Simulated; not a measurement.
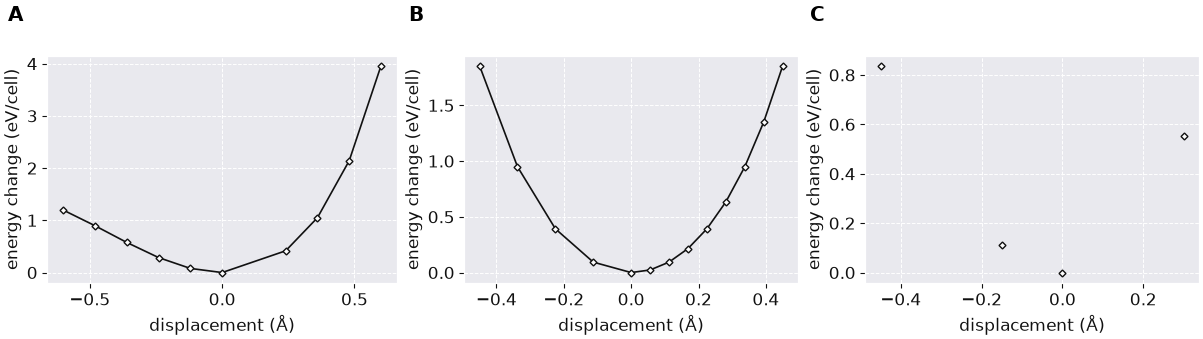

Each panel shows the energy change against displacement for one of these solids: Ge, P6_3/mmc (No. 194), 22.8 Å³/atom, direction [0.70711, 0.70711, 0.0], moved atom 1; Ir, Fm-3m (No. 225), 14.1 Å³/atom, direction [0.70711, -0.70711, 0.0], moved atom 1; MgO₂, R-3m (No. 166), 10.0 Å³/atom, direction [0.0, -0.87866, -0.47745], moved atom 5.

Computed with an electronic-structure code: one atom of a crystal moved along a line, all else fixed, by plane-wave density functional theory with PAW datasets, free energies less that of the undisturbed cell, pressure positive in compression; scalar-relativistic. Level: PBEsol, no spin polarisation.

**Which panel belongs to which solid?**

A is MgO₂ (energy change from 0.00 eV/cell to 3.96 eV/cell); B is Ir (energy change from 0.00 eV/cell to 1.85 eV/cell); C is Ge (energy change from 0.0000 eV/cell to 0.8367 eV/cell).

For Ir, limits of the calculation: reference crystal is not relaxed.

Cost: 23 of the runs behind this (PBEsol single point; inputs of 4 to 12 atoms) took 6.3 s to 1.9 min of wall time each (median 29 s), on 1 to 2 threads of AMD EPYC 7R43 (Zen 3) or Intel Xeon Platinum 8488C (Sapphire Rapids). The hosts were shared, and the program was a development build.
